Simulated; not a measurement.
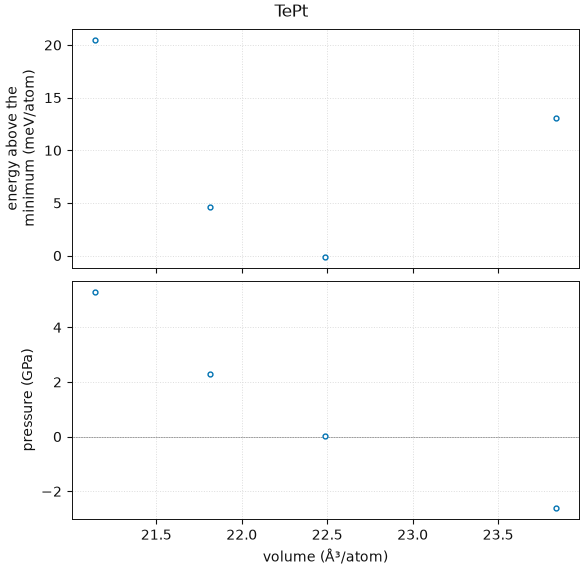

The picture above shows the energy above the minimum and pressure against volume for TePt, space group R-3m (No. 166).

Cell as given: a = 6.996 Å, b = 6.996 Å, c = 6.996 Å, α = 32.92°, β = 32.92°, γ = 32.92°; 4 atoms.

Calculation: third-order Birch-Murnaghan fit to density functional energies at scaled volumes of the given relaxed cell, shape and atoms relaxed at each volume (as far as symmetry leaves them free); energies count from the fitted minimum; plane waves with PAW datasets, Γ-centred k mesh. Level: PBEsol, no spin polarisation.

wave cutoff 420 eV; k mesh 12×12×12; occupations Gaussian; smearing width 0.1 eV.

The point at volume 23.164 Å³/atom is left out of the plot. What does the calculation give there?

| volume (Å³/atom) | energy above the minimum (meV/atom) | pressure (GPa) |
| --- | --- | --- |
| 23.164 | 3.7 | −1.64 |

Caveats: pressure derivative unusual.

Timing: 4 of the runs behind this (inputs of 4 atoms) needed 3.9 to 4.6 min of wall time each, on one thread of Arm Neoverse V1. The hosts were shared, and the program was a development build.
